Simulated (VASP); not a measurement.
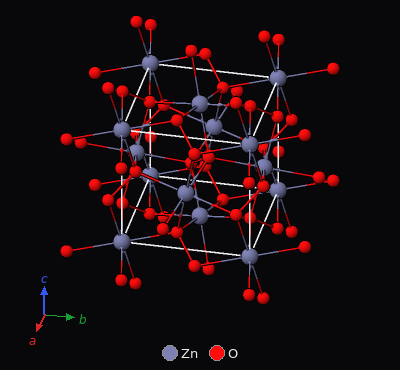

ZnO2, space group Pa-3 (No. 205), a = 4.957 Å, b = 4.957 Å, c = 4.957 Å, α = 90.00°, β = 90.00°, γ = 90.00°

| site | Wyckoff | x | y | z |
| --- | --- | --- | --- | --- |
| Zn | 4a | 0.0000 | 0.0000 | 0.0000 |
| O | 8c | 0.5874 | 0.9126 | 0.0874 |

Source: a cell listed in the Materials Project, as set up for an electronic-structure calculation.

How is the cell volume shared among the sites in a plain Voronoi partition?

| site | faces above 1 % of the sphere | volume (Å³) | solid angle by neighbour (%) |
| --- | --- | --- | --- |
| Zn | 6 | 9.72 | O 100 |
| O | 10 | 10.37 | O 50 Zn 50 |

Weighted by multiplicity the volumes add up to the cell volume, 121.8 Å³.

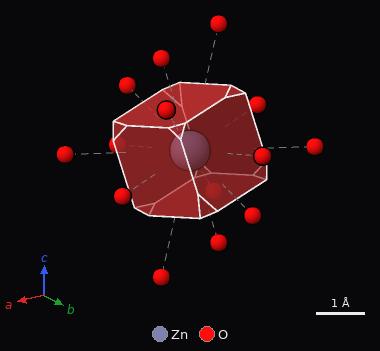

The computed Voronoi cell of Zn, with the neighbours that bound it.

The PBE single point behind this (12 atoms in its input) took 6 min (wall time) on one MPI rank of AMD EPYC 7571. The command was `mpirun -np 1 vasp_std > vasp.out`. The host was shared with other jobs.
